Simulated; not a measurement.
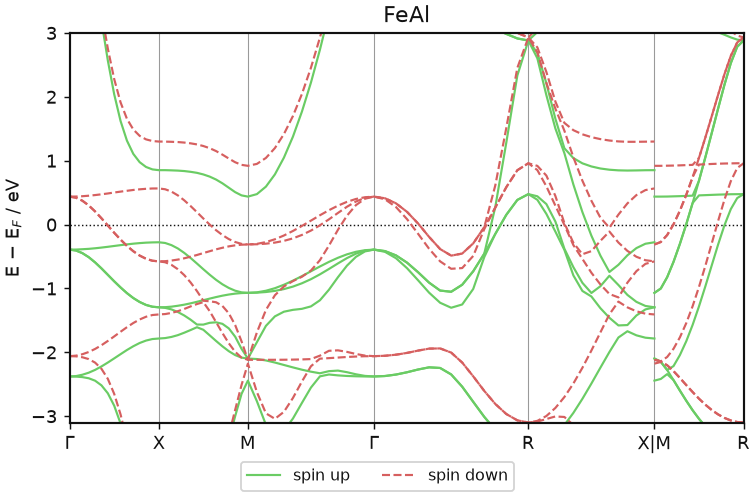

Band structure. Energies are counted from the Fermi level.

### Which Bravais lattice do the labels of the path belong to?

A simple cubic lattice: the path Γ–X–M–Γ–R–X|M–R runs through the special points of its Brillouin zone.

System: CsCl-type FeAl, space group Pm-3m, 2 atoms in the cell; cubic a = 2.910 Å.

PBE, built-in PAW, collinear spin, ferromagnetic start, no spin-orbit coupling, 9×9×9 k mesh, 420 eV cutoff, Fermi-Dirac smearing of 0.05 eV.

### Does this material conduct, going by its bands?

A metal: bands cross the Fermi level along this path.

### Which levels at X lie nearest to the Fermi level?

At X the nearest levels lie 0.28 eV below and 0.57 eV above the Fermi level.

The run ends ferromagnetic, with 0.66 μB a cell. The magnetic state is the one that this start led to; another may lie lower. The cell is at −6 GPa in this functional. Bands are joined in order of energy, so crossings between the computed points show as kinks or gaps.

The PBE band structure behind this (2 atoms in its input) took 5.2 s of wall time on 2 threads of AMD EPYC 7R43 (Zen 3), with a peak memory of 0.34 GiB. Command: `dft run input.yaml --threads 2 --pin off --max-ram 5632MiB --backend cpu --events-out ev --progress --plain --runs-dir out`. The host was shared, and the program was a development build.
